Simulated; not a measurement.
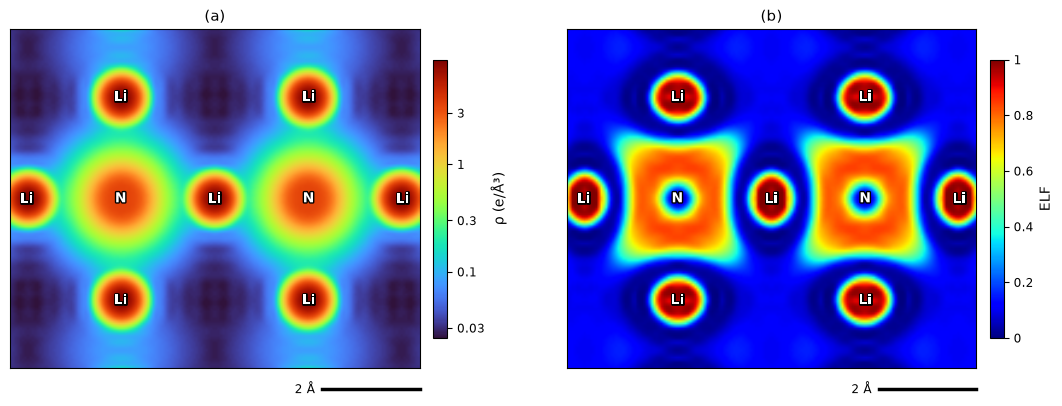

*Li3N. (a) valence pseudo-density; (b) electron localisation function on the (100) plane of the calculation cell.*

Space group P6/mmm.

Computed with DFT PBEsol, scalar-relativistic, plane waves, PAW.

The density is the valence pseudo-density of a PAW calculation; it isn't the true density close to the nuclei.

The calculation's input:

```
crystal:
  lattice:
    - [-1.803572795, 3.1238797161, 0.0]
    - [0.0, 0.0, 3.844622842]
    - [5.410718385, 3.1238797161, 0.0]
  atoms:
    - { symbol: Li, position: [0.0, 0.5, 0.0] }
    - { symbol: Li, position: [0.5, 0.5, 0.5] }
    - { symbol: Li, position: [0.5, 0.0, 0.1666666667] }
    - { symbol: Li, position: [0.0, 0.0, 0.6666666667] }
    - { symbol: Li, position: [0.0, 0.0, 0.3333333333] }
    - { symbol: Li, position: [0.5, 0.0, 0.8333333333] }
    - { symbol: "N", position: [0.5, 0.0, 0.5] }
    - { symbol: "N", position: [0.0, 0.0, 0.0] }
basis:
  ecutwfc: 420
kpoints:
  mp_grid: { grid: [10, 8, 6] }
hamiltonian:
  xc: pbesol
scf:
  occupations: { method: gaussian, width: 0.1 }
output:
  forces: true
  stress: true
  eigenvalues: true
  write_density: true
  write_potential: true
  elf: true
  volumetric_format: npy
relax:
  adjacent_minimum: "off"
  f_tol: 0.015
  max_steps: 60
  cell: { stress_tol: 0.15 }
```

Launched as:

```sh
dft run input.yaml --threads 1 --pin off --max-ram 2560MiB --backend cpu --events-out ev --progress --plain --runs-dir out
```

The fields are those of the relaxed geometry.

> What do the fields say about this system?

The section cuts through Li and N sites.
Li–N (1.92 Å): the density is about 0.44 e/Å³ at the midpoint; the ELF peaks at about 0.80 in the valence shell of N, 0.7 Å from its nucleus, and falls to about 0.05 next to Li; a closed-shell, largely ionic contact.
Li–N (2.08 Å): ρ is about 0.36 e/Å³ halfway; the ELF peaks at about 0.85 in the valence shell of N, 0.8 Å from its nucleus, and falls to about 0 next to Li: a closed-shell, largely ionic contact.
Between the atoms the lowest density in this plane is 0.02 e/Å³.
The features right at Li lie inside the PAW spheres, where the map follows smoothed inner orbitals and isn't to be read closely.

> Does the calculation make it a metal, or give it a gap?

It is gapped, with a Kohn–Sham gap of 1.1 eV on the k-point mesh (the band edges may lie off the mesh, which would make the gap smaller).

The PBEsol cell relaxation behind this (8 atoms in its input) took 30 s (wall time) on one thread of Arm Neoverse V2, with a peak memory of 0.46 GiB. The host was shared with other jobs. The program was a development build.
